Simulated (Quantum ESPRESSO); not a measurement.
## Projected density-of-states run of TiNi (part 2 of 3)

TiNi (2 atoms in the cell); Kohn-Sham DFT of a periodic cell, PBEsol, DFT+U, GBRV 1.5 PBEsol, spin-polarised (Quantum ESPRESSO 7.5); cutoff 612.26 eV, 4×4×4 k-mesh, fermi-dirac of 0.05 eV, collinear spins. The structure derives from a Materials Project entry.

Geometry of the input (Å; fractional positions):
```
2.7358  0.0000  0.0000
0.0000  2.7358  0.0000
0.0000  0.0000  3.5814
Ni 0.0000  0.0000  0.0000
Ti 0.5000  0.5000  0.5000
```

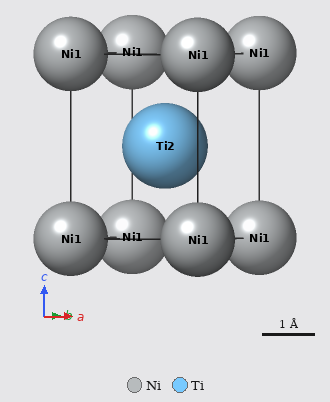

Fig. 1: The input geometry (spheres-only view of the cell of the calculation, seen at an oblique angle; atoms are numbered from 1 in the order of the input).

**Output, continued**
```
     iteration #  4     ecut=    45.00 Ry     beta= 0.30
     Davidson diagonalization with overlap
     ethr =  1.00E-02,  avg # of iterations =  2.1

     negative rho (up, down):  5.823E-04 3.966E-04

     total energy              =    -460.51900931 Ry
     estimated scf accuracy    <       2.33542748 Ry

     total magnetization       =    -0.14 Bohr mag/cell
     absolute magnetization    =     0.97 Bohr mag/cell

     iteration #  5     ecut=    45.00 Ry     beta= 0.30
     Davidson diagonalization with overlap
     ethr =  7.78E-03,  avg # of iterations =  2.0

     negative rho (up, down):  6.253E-04 4.544E-04

     total energy              =    -461.51636335 Ry
     estimated scf accuracy    <       6.71896299 Ry

     total magnetization       =    -0.19 Bohr mag/cell
     absolute magnetization    =     0.24 Bohr mag/cell

     iteration #  6     ecut=    45.00 Ry     beta= 0.30
     Davidson diagonalization with overlap
     ethr =  7.78E-03,  avg # of iterations =  2.0

     negative rho (up, down):  6.288E-04 4.168E-04

     total energy              =    -461.72335137 Ry
     estimated scf accuracy    <       1.33379462 Ry

     total magnetization       =    -0.30 Bohr mag/cell
     absolute magnetization    =     0.44 Bohr mag/cell

     iteration #  7     ecut=    45.00 Ry     beta= 0.30
     Davidson diagonalization with overlap
     ethr =  4.45E-03,  avg # of iterations =  1.0

     negative rho (up, down):  6.432E-04 4.001E-04

     total energy              =    -461.74900668 Ry
     estimated scf accuracy    <       0.30751675 Ry

     total magnetization       =    -0.28 Bohr mag/cell
     absolute magnetization    =     0.53 Bohr mag/cell

     iteration #  8     ecut=    45.00 Ry     beta= 0.30
     Davidson diagonalization with overlap
     ethr =  1.03E-03,  avg # of iterations =  1.0

     negative rho (up, down):  6.402E-04 3.914E-04

     total energy              =    -461.75630766 Ry
     estimated scf accuracy    <       0.04144538 Ry

     total magnetization       =    -0.39 Bohr mag/cell
     absolute magnetization    =     0.65 Bohr mag/cell

     iteration #  9     ecut=    45.00 Ry     beta= 0.30
     Davidson diagonalization with overlap
     ethr =  1.38E-04,  avg # of iterations =  1.2

     negative rho (up, down):  6.412E-04 3.921E-04

     total energy              =    -461.75840272 Ry
     estimated scf accuracy    <       0.00996394 Ry

     total magnetization       =    -0.39 Bohr mag/cell
     absolute magnetization    =     0.70 Bohr mag/cell

     iteration # 10     ecut=    45.00 Ry     beta= 0.30
     Davidson diagonalization with overlap
     ethr =  3.32E-05,  avg # of iterations =  1.4

     negative rho (up, down):  6.408E-04 3.934E-04

     total energy              =    -461.75809038 Ry
     estimated scf accuracy    <       0.01097715 Ry

     total magnetization       =    -0.40 Bohr mag/cell
     absolute magnetization    =     0.71 Bohr mag/cell

[... 41 further cycles ...]
     iteration # 52     ecut=    45.00 Ry     beta= 0.30
     Davidson diagonalization with overlap
     ethr =  7.95E-11,  avg # of iterations =  2.0

     negative rho (up, down):  5.459E-04 4.488E-04

     total energy              =    -461.75713040 Ry
     estimated scf accuracy    <       0.00000001 Ry

     total magnetization       =    -0.14 Bohr mag/cell
     absolute magnetization    =     0.23 Bohr mag/cell

     iteration # 53     ecut=    45.00 Ry     beta= 0.30
     Davidson diagonalization with overlap
     ethr =  4.02E-11,  avg # of iterations =  1.2

     negative rho (up, down):  5.459E-04 4.488E-04

     total energy              =    -461.75713042 Ry
     estimated scf accuracy    <       0.00000001 Ry

     total magnetization       =    -0.14 Bohr mag/cell
     absolute magnetization    =     0.23 Bohr mag/cell

     iteration # 54     ecut=    45.00 Ry     beta= 0.30
     Davidson diagonalization with overlap
     ethr =  4.02E-11,  avg # of iterations =  1.0

     negative rho (up, down):  5.459E-04 4.488E-04

     total energy              =    -461.75713042 Ry
     estimated scf accuracy    <          7.9E-09 Ry

     total magnetization       =    -0.14 Bohr mag/cell
     absolute magnetization    =     0.23 Bohr mag/cell

     iteration # 55     ecut=    45.00 Ry     beta= 0.30
     Davidson diagonalization with overlap
     ethr =  2.62E-11,  avg # of iterations =  1.0

     negative rho (up, down):  5.459E-04 4.489E-04

     total energy              =    -461.75713042 Ry
     estimated scf accuracy    <          7.2E-09 Ry

     total magnetization       =    -0.14 Bohr mag/cell
     absolute magnetization    =     0.23 Bohr mag/cell

     iteration # 56     ecut=    45.00 Ry     beta= 0.30
     Davidson diagonalization with overlap
     ethr =  2.41E-11,  avg # of iterations =  1.0

     negative rho (up, down):  5.459E-04 4.489E-04

     total energy              =    -461.75713042 Ry
     estimated scf accuracy    <          7.0E-09 Ry

     total magnetization       =    -0.14 Bohr mag/cell
     absolute magnetization    =     0.23 Bohr mag/cell

     iteration # 57     ecut=    45.00 Ry     beta= 0.30
     Davidson diagonalization with overlap
     ethr =  2.32E-11,  avg # of iterations =  1.0

     negative rho (up, down):  5.458E-04 4.489E-04

     total energy              =    -461.75713042 Ry
     estimated scf accuracy    <          7.1E-09 Ry

     total magnetization       =    -0.14 Bohr mag/cell
     absolute magnetization    =     0.23 Bohr mag/cell

     iteration # 58     ecut=    45.00 Ry     beta= 0.30
     Davidson diagonalization with overlap
     ethr =  2.32E-11,  avg # of iterations =  1.1

     negative rho (up, down):  5.458E-04 4.489E-04

     total energy              =    -461.75713042 Ry
     estimated scf accuracy    <          5.2E-09 Ry

     total magnetization       =    -0.14 Bohr mag/cell
     absolute magnetization    =     0.23 Bohr mag/cell

     iteration # 59     ecut=    45.00 Ry     beta= 0.30
     Davidson diagonalization with overlap
     ethr =  1.73E-11,  avg # of iterations =  1.2

     negative rho (up, down):  5.459E-04 4.489E-04

     total energy              =    -461.75713041 Ry
     estimated scf accuracy    <          2.2E-09 Ry

     total magnetization       =    -0.14 Bohr mag/cell
     absolute magnetization    =     0.23 Bohr mag/cell

     iteration # 60     ecut=    45.00 Ry     beta= 0.30
     Davidson diagonalization with overlap
     ethr =  7.17E-12,  avg # of iterations =  1.8

     negative rho (up, down):  5.459E-04 4.489E-04

     total energy              =    -461.75713042 Ry
     estimated scf accuracy    <          1.0E-09 Ry

     total magnetization       =    -0.15 Bohr mag/cell
     absolute magnetization    =     0.23 Bohr mag/cell

     iteration # 61     ecut=    45.00 Ry     beta= 0.30
     Davidson diagonalization with overlap
     ethr =  3.36E-12,  avg # of iterations =  1.0

     negative rho (up, down):  5.459E-04 4.489E-04

     Magnetic moment per site  (integrated on atomic sphere of radius R)
     atom   1 (R=0.257)  charge= 17.1914  magn=  0.0325
     atom   2 (R=0.257)  charge=  9.9839  magn= -0.1459

     End of self-consistent calculation

     =================== HUBBARD OCCUPATIONS ===================
     ------------------------ ATOM    1 ------------------------
     Tr[ns(  1)] (up, down, total) =   4.42659  4.39681  8.82339
     Atomic magnetic moment for atom   1 =   0.02978
     SPIN  1
     eigenvalues:
       0.833  0.886  0.889  0.889  0.930
     eigenvectors (columns):
      -0.000 -1.000  0.000 -0.000  0.000
      -0.000 -0.000 -0.741  0.672  0.000
      -0.000 -0.000 -0.672 -0.741  0.000
       1.000 -0.000 -0.000  0.000 -0.000
       0.000  0.000  0.000  0.000  1.000
     occupation matrix ns (before diag.):
       0.886 -0.000 -0.000  0.000  0.000
      -0.000  0.889 -0.000  0.000  0.000
      -0.000 -0.000  0.889  0.000  0.000
       0.000  0.000  0.000  0.833 -0.000
       0.000  0.000  0.000 -0.000  0.930
     SPIN  2
     eigenvalues:
       0.823  0.878  0.878  0.891  0.926
     eigenvectors (columns):
      -0.000 -0.000  0.000 -1.000  0.000
      -0.000 -0.694  0.720  0.000  0.000
      -0.000 -0.720 -0.694  0.000  0.000
       1.000 -0.000  0.000 -0.000 -0.000
       0.000  0.000  0.000  0.000  1.000
     occupation matrix ns (before diag.):
       0.891 -0.000 -0.000  0.000  0.000
      -0.000  0.878 -0.000  0.000  0.000
      -0.000 -0.000  0.878  0.000  0.000
       0.000  0.000  0.000  0.823 -0.000
       0.000  0.000  0.000 -0.000  0.926
     ------------------------ ATOM    2 ------------------------
     Tr[ns(  2)] (up, down, total) =   0.98234  1.15633  2.13868
     Atomic magnetic moment for atom   2 =  -0.17399
     SPIN  1
     eigenvalues:
       0.090  0.092  0.250  0.276  0.276
     eigenvectors (columns):
      -0.000  1.000  0.000 -0.000  0.000
      -0.000  0.000 -0.000  0.624 -0.782
      -0.000 -0.000 -0.000  0.782  0.624
       1.000  0.000 -0.000  0.000 -0.000
       0.000 -0.000  1.000  0.000  0.000
     occupation matrix ns (before diag.):
       0.092 -0.000  0.000  0.000  0.000
      -0.000  0.276 -0.000  0.000  0.000
       0.000 -0.000  0.276  0.000  0.000
       0.000  0.000  0.000  0.090 -0.000
       0.000  0.000  0.000 -0.000  0.250
     SPIN  2
     eigenvalues:
       0.097  0.219  0.263  0.288  0.288
     eigenvectors (columns):
       1.000  0.000  0.000  0.000  0.000
       0.000 -0.000 -0.000 -0.688 -0.726
      -0.000 -0.000 -0.000 -0.726  0.688
      -0.000  1.000 -0.000 -0.000 -0.000
      -0.000  0.000  1.000 -0.000  0.000
     occupation matrix ns (before diag.):
       0.097 -0.000  0.000  0.000  0.000
      -0.000  0.288 -0.000  0.000  0.000
       0.000 -0.000  0.288  0.000  0.000
       0.000  0.000  0.000  0.219 -0.000
       0.000  0.000  0.000 -0.000  0.263

     Number of occupied Hubbard levels =   10.9621

 ------ SPIN UP ------------

          k = 0.0000 0.0000 0.0000 (   927 PWs)   bands (ev):

   -85.2508 -45.8683 -45.7995 -45.7995 -41.9983 -18.2467 -17.9870 -17.9870
     8.3940  12.0467  12.6353  13.8197  13.8197  14.2894  16.5698  17.3509
    18.9084  18.9084  19.3377  19.8196  27.6570  28.1116  28.1116  33.8072
    34.8467

          k = 0.0000 0.0000 0.2955 (   926 PWs)   bands (ev):

   -85.2511 -45.8704 -45.7992 -45.7992 -41.9949 -18.2744 -17.9872 -17.9872
     9.2194  12.1553  12.7991  13.9027  13.9027  14.3144  15.8437  16.3029
    18.4223  18.4223  18.9770  19.2936  29.5878  29.5878  30.4775  32.8450
    35.6783

          k = 0.0000 0.0000-0.5910 (   942 PWs)   bands (ev):

   -85.2516 -45.8725 -45.7990 -45.7990 -41.9914 -18.3021 -17.9874 -17.9874
    10.9795  11.5524  12.9893  13.9965  13.9965  14.0785  14.3398  16.0110
    17.9782  17.9782  18.6585  19.2492  32.3371  32.6499  32.6499  32.8736
    33.3643

          k = 0.0000 0.3869 0.0000 (   925 PWs)   bands (ev):

   -85.2498 -45.8658 -45.8216 -45.7976 -41.9569 -18.2907 -18.2161 -17.9609
     9.7695  12.5727  13.0562  13.4319  13.9866  13.9987  16.4790  16.7494
    17.6094  18.3924  18.7760  23.3583  23.5084  27.5781  30.4506  33.5537
    33.6046

          k = 0.0000 0.3869 0.2955 (   925 PWs)   bands (ev):

   -85.2491 -45.8674 -45.8213 -45.7975 -41.9552 -18.2880 -18.2381 -17.9601
    10.4277  12.6386  13.1832  13.4794  13.8415  14.0353  15.5757  16.9055
    17.5686  18.3579  18.8390  20.8483  24.5807  29.8693  31.2923  31.4671
    34.7047

          k = 0.0000 0.3869-0.5910 (   934 PWs)   bands (ev):

   -85.2484 -45.8691 -45.8209 -45.7974 -41.9537 -18.2846 -18.2606 -17.9593
    11.6586  12.1064  13.4431  13.8699  13.8880  13.9345  14.3029  16.9018
    17.7637  18.4843  18.7506  19.1855  26.2460  27.6702  33.0339  33.4914
    34.7050

          k = 0.0000-0.7737 0.0000 (   904 PWs)   bands (ev):

   -85.2485 -45.8632 -45.8438 -45.7957 -41.9126 -18.5910 -18.1856 -17.9348
    12.2306  13.0599  13.0945  13.1545  13.7213  14.1664  15.4246  16.5162
    16.6363  17.6373  18.6300  21.8096  27.5496  28.3725  28.6533  31.2320
    34.3570

          k = 0.0000-0.7737 0.2955 (   926 PWs)   bands (ev):

   -85.2469 -45.8645 -45.8432 -45.7958 -41.9128 -18.5846 -18.2023 -17.9331
    12.0863  12.3064  13.3426  13.5971  13.9476  14.6286  15.6177  16.5427
    16.8656  18.0043  18.7783  21.1907  24.5975  25.5908  32.4160  33.9692
    34.9045

          k = 0.0000-0.7737-0.5910 (   916 PWs)   bands (ev):

   -85.2455 -45.8657 -45.8426 -45.7959 -41.9126 -18.5785 -18.2192 -17.9313
    11.8553  12.0437  13.4800  13.7599  13.8201  15.8382  16.1704  16.3516
    16.9248  18.3462  18.9188  19.8985  23.3402  24.4494  33.3206  33.5836
    34.6865

          k = 0.3869 0.3869 0.0000 (   932 PWs)   bands (ev):

   -85.2479 -45.8637 -45.8199 -45.8189 -41.9189 -18.2663 -18.2429 -18.1830
    10.8663  12.6809  13.1176  13.4227  13.5979  13.8369  16.8303  17.3680
    17.6109  18.1547  18.4570  23.6978  25.2176  26.0233  27.8089  33.2617
    33.9676

          k = 0.3869 0.3869 0.2955 (   927 PWs)   bands (ev):

   -85.2475 -45.8649 -45.8196 -45.8186 -41.9180 -18.2627 -18.2430 -18.2037
    11.4917  12.9742  13.2017  13.2245  13.5835  13.6586  15.9736  17.3345
    18.1204  18.1724  18.3434  22.2924  24.9383  26.3100  30.8527  30.9480
    32.0329

          k = 0.3869 0.3869-0.5910 (   936 PWs)   bands (ev):

   -85.2471 -45.8661 -45.8193 -45.8183 -41.9170 -18.2591 -18.2431 -18.2245
    12.6293  12.6434  13.3340  13.3426  13.5233  13.9928  14.5035  16.9840
    18.0608  18.4650  19.7431  19.8186  26.8370  26.9007  28.5037  28.9942
    34.6019

          k = 0.3869-0.7737 0.0000 (   924 PWs)   bands (ev):

   -85.2457 -45.8617 -45.8411 -45.8172 -41.8782 -18.5451 -18.2185 -18.1499
    12.1806  12.3088  12.7442  13.0202  13.8641  15.5038  16.0857  17.0221
    18.1514  18.1863  18.3692  21.6399  27.9165  28.3140  28.9549  29.3517
    30.0417

          k = 0.3869-0.7737 0.2955 (   912 PWs)   bands (ev):

   -85.2457 -45.8624 -45.8406 -45.8169 -41.8775 -18.5427 -18.2181 -18.1691
    12.4105  12.5969  12.8256  13.1661  13.6841  15.3628  15.6955  16.0389
    18.2742  18.9414  19.7732  21.5563  24.8605  26.1259  28.3385  29.7048
    31.8301

          k = 0.3869-0.7737-0.5910 (   928 PWs)   bands (ev):

   -85.2456 -45.8631 -45.8401 -45.8167 -41.8769 -18.5402 -18.2176 -18.1883
    12.5416  12.8049  12.9468  13.3354  14.0499  14.6034  15.4042  15.7816
    18.4055  19.9325  20.9014  21.0694  23.2059  24.3819  28.9662  30.2282
    30.5594

          k =-0.7737-0.7737 0.0000 (   912 PWs)   bands (ev):

   -85.2432 -45.8602 -45.8385 -45.8385 -41.8402 -18.4995 -18.4995 -18.1144
    11.7913  11.8051  12.4197  12.4197  15.2845  16.1184  18.1925  18.1925
    18.2234  18.2234  19.1563  21.1250  25.2953  26.3331  27.7214  29.8217
    29.8217

          k =-0.7737-0.7737 0.2955 (   888 PWs)   bands (ev):

   -85.2443 -45.8603 -45.8380 -45.8380 -41.8387 -18.5008 -18.5008 -18.1360
    12.0282  12.3882  12.6164  12.6164  15.2859  15.5352  15.8580  15.8580
    19.3608  21.1281  21.2308  21.2308  24.3528  25.8581  27.1993  27.8402
    27.8402

          k =-0.7737-0.7737-0.5910 (   920 PWs)   bands (ev):

   -85.2453 -45.8604 -45.8375 -45.8375 -41.8371 -18.5023 -18.5023 -18.1580
    12.2386  12.9223  12.9223  13.6680  14.2459  14.7826  14.7826  15.2873
    19.6246  21.1312  23.5141  24.1882  24.1882  24.9437  24.9437  25.2120
    27.0121

 ------ SPIN DOWN ----------

          k = 0.0000 0.0000 0.0000 (   927 PWs)   bands (ev):

   -85.2136 -45.8394 -45.7596 -45.7596 -42.1445 -18.3211 -18.1669 -18.1669
     8.3455  12.0087  12.5462  13.8908  13.8908  14.3393  15.7768  17.2391
    18.7623  18.7623  19.1731  19.7832  27.5871  28.0876  28.0876  33.7205
    34.7427

          k = 0.0000 0.0000 0.2955 (   926 PWs)   bands (ev):

   -85.2139 -45.8416 -45.7594 -45.7594 -42.1411 -18.3485 -18.1671 -18.1671
     9.1706  12.1105  12.7730  13.9813  13.9813  14.3659  15.4467  15.7789
    18.2740  18.2740  18.8940  19.1275  29.5585  29.5585  30.4268  32.7958
    35.5061

          k = 0.0000 0.0000-0.5910 (   942 PWs)   bands (ev):

   -85.2143 -45.8438 -45.7591 -45.7591 -42.1375 -18.3759 -18.1673 -18.1673
    10.9877  11.4198  13.0691  14.0635  14.0849  14.0849  14.3929  15.0488
    17.8238  17.8238  18.5540  19.0815  32.3005  32.6451  32.6451  32.8709
    33.2888

          k = 0.0000 0.3869 0.0000 (   925 PWs)   bands (ev):

   -85.2125 -45.8368 -45.7818 -45.7577 -42.1029 -18.4739 -18.2903 -18.1410
     9.7209  12.5468  12.9985  13.5070  14.0496  14.0667  16.0868  16.3484
    17.4364  18.2289  18.6206  23.2152  23.4523  27.5093  30.4281  33.4847
    33.5429

          k = 0.0000 0.3869 0.2955 (   925 PWs)   bands (ev):
```

The Quantum ESPRESSO run behind this (2 atoms in its input) needed 2 min of wall time on 2 MPI ranks of Intel Xeon at 2.5 GHz (Skylake/Cascade Lake). The host was shared with other jobs.
